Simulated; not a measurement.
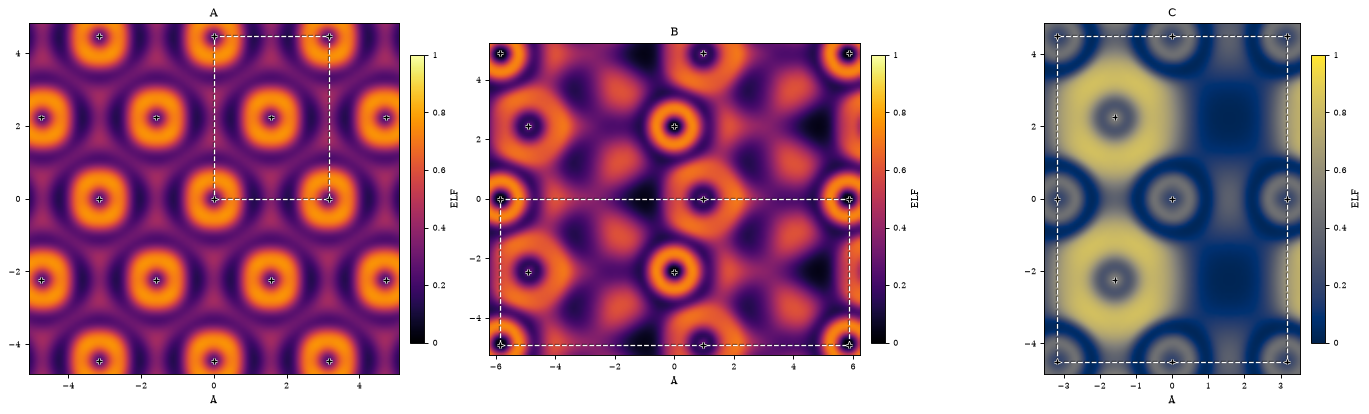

The electron localisation function of 3 systems, each on a plane through atoms (crosses mark nuclei in the plane).

Level of theory: DFT PBE, scalar-relativistic, plane waves, PAW.

System 1: Mg2Si, the (011) plane of the conventional cell. Space group Fm-3m.

```xyz
12
Lattice="6.3650 0.0000 0.0000 0.0000 6.3650 0.0000 0.0000 0.0000 6.3650" Properties=species:S:1:pos:R:3 pbc="T T T"
Mg    1.5912    1.5912    1.5912
Mg    4.7737    4.7737    1.5912
Mg    4.7737    1.5912    4.7737
Mg    1.5912    4.7737    4.7737
Mg    4.7737    1.5912    1.5912
Mg    1.5912    4.7737    1.5912
Mg    1.5912    1.5912    4.7737
Mg    4.7737    4.7737    4.7737
Si    0.0000    0.0000    0.0000
Si    3.1825    3.1825    0.0000
Si    3.1825    0.0000    3.1825
Si    0.0000    3.1825    3.1825
```

System 2: Mo, the (011̄) plane of the conventional cell. Space group Im-3m; computed without spin polarisation.

```
CELL_PARAMETERS angstrom
3.16044 0.00000 0.00000
0.00000 3.16044 0.00000
0.00000 0.00000 3.16044
ATOMIC_POSITIONS crystal
Mo 0.00000 0.00000 0.00000
Mo 0.50000 0.50000 0.50000
```

System 3: TaAs, the (110) plane of the conventional cell. Space group I4₁md; a cell that goes back to a database of computed crystals (as listed there, or changed since), not necessarily the ambient phase.

**Which map belongs to which system?**

Panel A is system 2, Mo: the plane holds Mo. Mo–Mo (2.74 Å): the ELF is about 0.30 at the midpoint: no localised pair shows between them. Panel B is system 3, TaAs: the plane holds Ta and As. Ta–As (2.63 Å): the ELF is about 0.45 at the midpoint. Panel C is system 1, Mg2Si: the plane holds Mg and Si. Mg–Si (2.76 Å): the ELF peaks at about 0.85 in the valence shell of Si, 1.1 Å from its nucleus, and is about 0.80 at the midpoint.

Wall time of the runs: PBE cell relaxation (2 runs), 5.3 to 5.7 s each on one thread; PBE single point (4 atoms), 6.7 s on 2 threads. They ran on various AMD EPYC, Arm Neoverse and Intel Xeon processors. Launch command of the longest: `dft run input.yaml --threads 2 --pin off --max-ram 5120MiB --backend cpu --events-out ev --progress --plain --runs-dir out`. This isn't a like-for-like benchmark. The hosts were shared, and the program was a development build.
